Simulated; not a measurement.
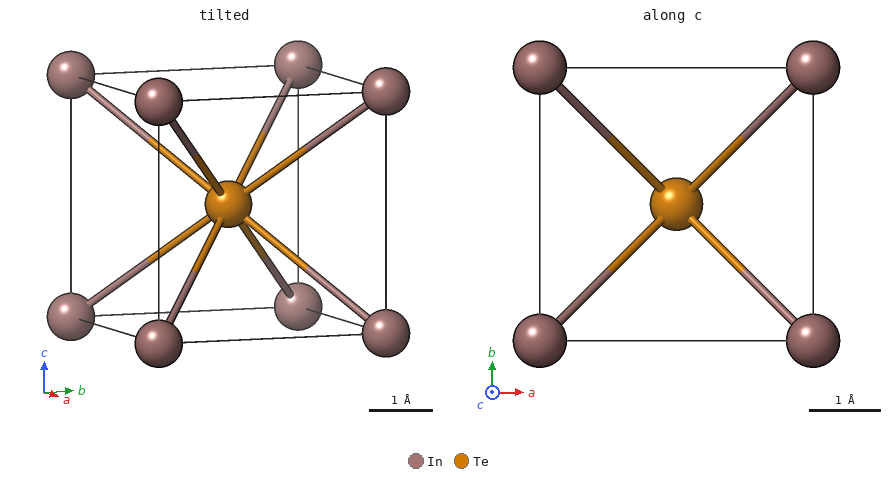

View slightly off an axis and along the c axis, drawn as a ball-and-stick model. Thin lines show the conventional unit cell, with boundary atoms drawn in all their periodic places. Cell: a = 3.88 Å, b = 3.88 Å, c = 3.88 Å, α = 90.00°, β = 90.00°, γ = 90.00°.

Its origin is a structure as deposited in the Crystallography Open Database. Earlier steps of the study may have refined or changed the cell and positions. A calculation with the program used it as input.

**Describe the crystal.**

The solid is InTe. The atoms follow space group Pm-3m (No. 221); the Bravais lattice is primitive cubic. Type of structure: caesium chloride (CsCl, B2) type. The cell comprises 1 formula unit: 1 In, 1 Te. Each In atom has eight Te in a cubic arrangement at about 3.4 Å around it. The neighbours of Te are eight In in a cubic arrangement at about 3.4 Å. The bonds build a three-dimensional framework.

Computational set-up: DFT PBE, scalar-relativistic, plane waves, PAW, 420 eV cutoff, a 12×12×12 k-point grid, Gaussian smearing of 0.1 eV, no spin polarisation.

**What does the calculation say: metal or gapped?**

No gap: in this calculation bands cross the Fermi level.

**What does a Bader analysis give?**

In +0.56 e; Te -0.56 e.

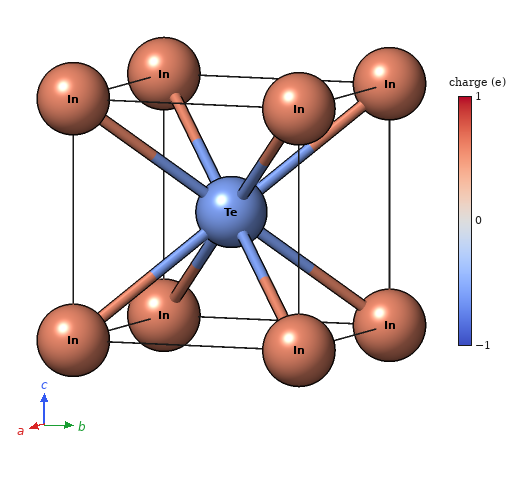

The atoms coloured by those charges. The run's cell of 2 atoms is drawn.

**Is the structure relaxed at this level of theory?**

Yes. All forces vanish to within 0.01 eV/Å. The pressure is 0.0 GPa, close to zero.

Timing: the PBE single point behind this (2 atoms in its input) took 20 s on one thread of Arm Neoverse V2. The command was `dft run input.yaml --threads 1 --pin off --max-ram 2560MiB --backend cpu --events-out ev --progress --plain --runs-dir out`. The host was shared, so the time is rough. The program was a development build.
